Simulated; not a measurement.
System: HfRh₃, space group Pm-3m (No. 221).

Input of the run:
```
crystal:
  lattice:
    - [3.9232791954, 0.0, 0.0]
    - [0.0, 3.9232791954, 0.0]
    - [0.0, 0.0, 3.9232791954]
  atoms:
    - { symbol: Hf, position: [0.0, 0.0, 0.0] }
    - { symbol: Rh, position: [0.0, 0.5, 0.5] }
    - { symbol: Rh, position: [0.5, 0.0, 0.5] }
    - { symbol: Rh, position: [0.5, 0.5, 0.0] }
basis:
  ecutwfc: 420
kpoints:
  mp_grid: { grid: [12, 12, 12] }
hamiltonian:
  xc: pbesol
scf:
  occupations: { method: fermi_dirac, width: 0.15 }
output:
  eigenvalues: true
phonons:
  method: dfpt
  eigenvectors: true
```

Run as:
```bash
dft run input.yaml --threads 1 --pin off --max-ram 3072MiB --backend cpu --events-out ev --progress --plain --runs-dir out
```

Method: harmonic phonon frequencies at the zone centre with atoms at rest in the given cell, without the long-range term of polar modes, the three translations left out, imaginary frequencies are negative; plane waves with PAW datasets, Γ-centred k mesh. Level: PBEsol, no spin polarisation.

- wave cutoff: 420 eV
- k mesh: 12×12×12
- occupations: Fermi–Dirac
- smearing width: 0.15 eV
- volume relative to the relaxed cell: 1.02
- phonon method: linear response

Describe the result: the zone-centre optical phonon frequencies (the three acoustic modes are left out).

No frequency is imaginary, so the structure is stable to these displacements (zone-boundary modes weren't tested here). The highest mode lies at 198.7 cm⁻¹. The optical modes lie at 128.4 (×3), 170.7 (×3), 198.7 (×3) cm⁻¹.

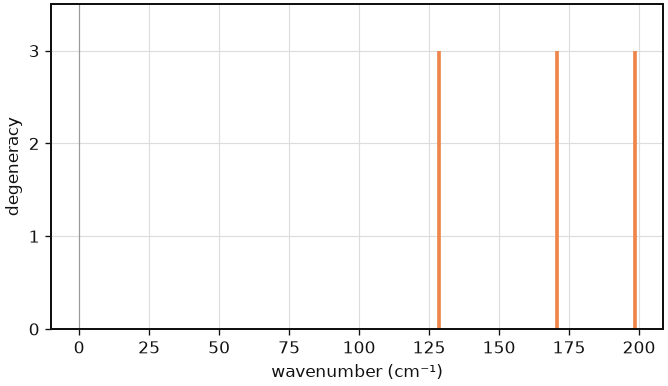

Keep in mind: metal sensitive to the k mesh.

A run of the PBEsol phonon calculation behind this took 16 min of wall time on one thread of Arm Neoverse V1, with a peak memory of 2.2 GiB. The host was shared with other jobs. The program was a development build.
